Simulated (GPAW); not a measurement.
System: WS₂ (space group P6_3/mmc).

Method: PAW DFT in plane waves, on a grid or in atomic orbitals, no spin polarisation; energies at scaled volumes of the given cell, shape and fractions fixed, counted from the fit's minimum, third-order Birch-Murnaghan fit (GPAW 26.7.0). All runs: no spin polarisation.

- k mesh: 6×6×2
- occupations: Fermi–Dirac
- smearing width: 0.05 eV
- wave cutoff: 600 eV

Settings that differ: PBE: potentials GPAW-PAW-data-sets-(gpaw-data 1.2.1),-other-valence; LDA: potentials JTH-PAW-2.0.

Predict the energy against volume, with one curve for each functional. The cases: PBE; LDA.

The fitted equilibrium volumes, smallest first, are LDA 17.603, PBE 18.908 Å³/atom. The fitted bulk moduli, smallest first, are PBE 153.8, LDA 167.2 GPa.

PBE:
```json
{"volume (Å³/atom)": "17.15", "energy (meV/atom)": "93.67"}
{"volume (Å³/atom)": "17.52", "energy (meV/atom)": "56.61"}
{"volume (Å³/atom)": "17.88", "energy (meV/atom)": "29.68"}
{"volume (Å³/atom)": "18.25", "energy (meV/atom)": "11.90"}
{"volume (Å³/atom)": "18.61", "energy (meV/atom)": "2.32"}
{"volume (Å³/atom)": "18.97", "energy (meV/atom)": "0.12"}
{"volume (Å³/atom)": "19.34", "energy (meV/atom)": "4.55"}
```

LDA:
```json
{"volume (Å³/atom)": "17.15", "energy (meV/atom)": "6.36"}
{"volume (Å³/atom)": "17.52", "energy (meV/atom)": "0.05"}
{"volume (Å³/atom)": "17.88", "energy (meV/atom)": "2.47"}
{"volume (Å³/atom)": "18.25", "energy (meV/atom)": "11.44"}
{"volume (Å³/atom)": "18.61", "energy (meV/atom)": "27.78"}
{"volume (Å³/atom)": "18.97", "energy (meV/atom)": "50.06"}
{"volume (Å³/atom)": "19.34", "energy (meV/atom)": "78.12"}
```

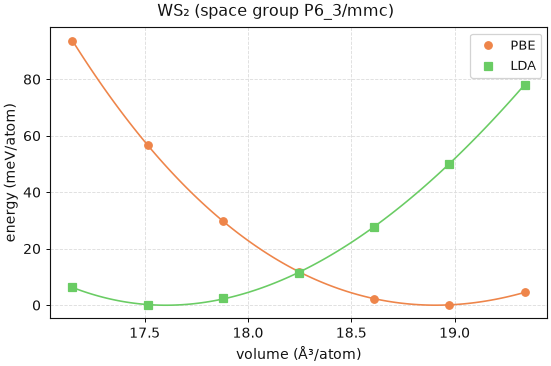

Keep in mind: coarse k mesh; outside data set cut short (LDA); the atomic fractions, and in a volume scan the shape, are frozen while scaling, which makes layered, chain and framework solids too stiff.

Wall time of the runs with 6 atoms in the input: PBE equation of state, 5.3 min; LDA equation of state, 6 min. They ran on one thread of Arm Neoverse V1. This isn't a like-for-like benchmark. The hosts were shared with other jobs, which can slow a run.
